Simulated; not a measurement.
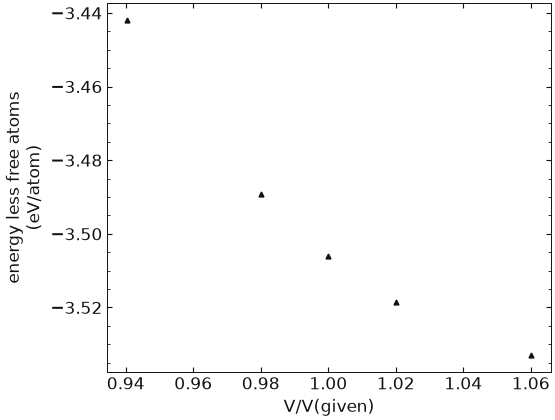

Plotted: energy less free atoms against V/V(given).

Method: periodic Kohn-Sham DFT of a crystal at fixed atoms, scaled to the stated factor times the given cell; pressure positive in compression, energy less spherical unpolarised free atoms. Level: PBE, no spin-orbit coupling.

Q: For which of these solids was it computed?
A. Pb, P6_3/mmc (No. 194), 29.3 Å³/atom
B. RbAu, Pm-3m (No. 221), 34.4 Å³/atom
C. ZnAu, Pm-3m (No. 221), 15.6 Å³/atom

A: A, Pb: energy less free atoms from −3.5329 eV/atom to −3.4419 eV/atom. The others give: ZnAu, energy less free atoms from −2.3797 eV/atom to −2.3287 eV/atom; RbAu, energy less free atoms from −2.3403 eV/atom to −2.3132 eV/atom.

For Pb, limits of the calculation: no spin-orbit coupling on heavy atoms; the volumes run don't bracket the minimum of the energy, so any equilibrium value is extrapolated; the atomic fractions, and in a volume scan the shape, are frozen while scaling, which makes layered, chain and framework solids too stiff.

For RbAu, limits of the calculation: no spin-orbit coupling on heavy atoms; small gap, it may come from the mesh; the volumes run don't bracket the minimum of the energy, so any equilibrium value is extrapolated.

For ZnAu, limits of the calculation: no spin-orbit coupling on heavy atoms.

Timing: 15 timed runs behind this (inputs of 2 atoms) took 11 to 81 s of wall time each (median 22 s), on one thread of Intel Xeon Platinum 8375C (Ice Lake), where recorded. Some hosts were shared, and the program was a development build.
